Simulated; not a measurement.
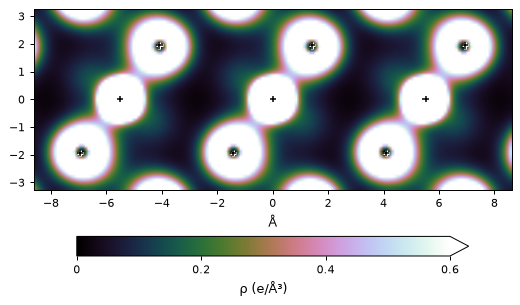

The valence electron density on a plane through atoms (crosses mark nuclei in the plane).

Method: DFT PBE+D3(BJ), scalar-relativistic, plane waves, PAW.

Candidates:
A. TiS₂, a = 3.36 Å, b = 3.36 Å, c = 16.54 Å, α = 90.00°, β = 90.00°, γ = 120.00°. Space group P-3m1; a structure from a database of computed crystals, not necessarily the ambient phase; computed without spin polarisation.
B. PbSe, a = 6.13 Å, b = 6.13 Å, c = 6.13 Å, α = 90.00°, β = 90.00°, γ = 90.00°. Space group Fm-3m.

### Which system is this?

Candidate A: TiS₂ on the (110) plane of the calculation cell, which holds Ti and S. Ti–S (2.41 Å): ρ is about 0.49 e/Å³ halfway.

Time and hardware: of two timed runs behind this (PBE+D3(BJ) cell relaxation), the shorter took 9.7 s of wall time and the longer 11 s, on 1 to 8 threads of Arm Neoverse V2 (where recorded). Some shared hosts; development build.
